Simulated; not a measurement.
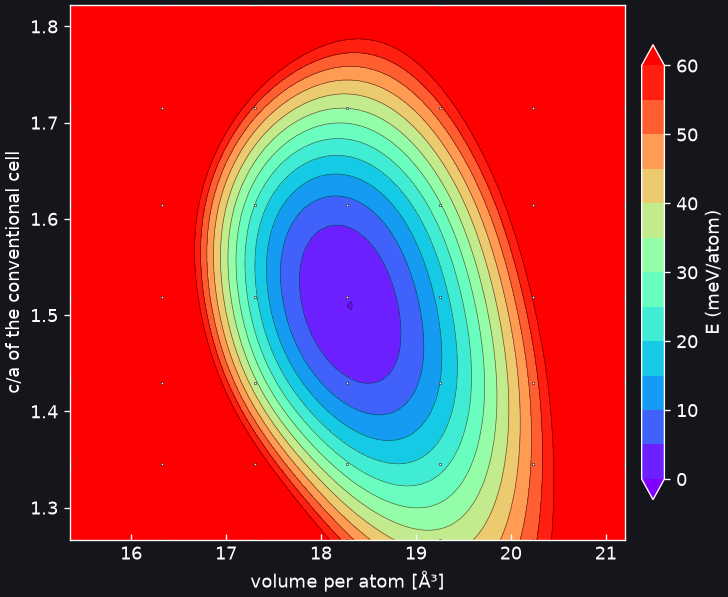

CdAu (P-6m2, No. 187; 2 atoms in the cell). The energy is mapped over volume and the cell's shape. The first coordinate is: volume per atom; the second: c/a of the conventional cell. Nothing is relaxed (symmetry fixes all fractional coordinates). The grid has 7 × 7 points. Points are written as (first, second). All energies are given in meV/atom relative to the lowest grid point. All numbers below come from DFT PBEsol, scalar-relativistic, plane waves, PAW. Settings: cutoff 420 eV, k-mesh 18×18×12 in the order of the run's cell vectors, gaussian smearing 0.15 eV, no spin polarisation.

The picture shows filled contours, dots at the grid points, one colour for all values above the top of the scale. Between grid points the surface is interpolated.

### Estimate the position of the minimum and the force constants in these coordinates.

The interpolated minimum is at volume per atom ≈ 18.29 Å³, c/a of the conventional cell ≈ 1.511. The curvatures there are about 0.079 eV/(Å³)² and 3.1 eV, with a cross term of about 0.15 eV/Å³ (per cell of 2 atoms). Round the minimum the valley is somewhat tilted: raising volume per atom shifts the best value of c/a of the conventional cell downwards (coupling k₁₂/√(k₁₁k₂₂) about 0.3).

Run time: the run behind this (2 atoms in its input) took 7.2 min on one thread of Intel Xeon Gold 6455B (Sapphire Rapids). Launch command: `dft run input.yaml --threads 1 --pin off --max-ram 2048MiB --backend cpu --events-out ev --progress --plain --runs-dir out`. The host was shared with other jobs. The program was a development build.
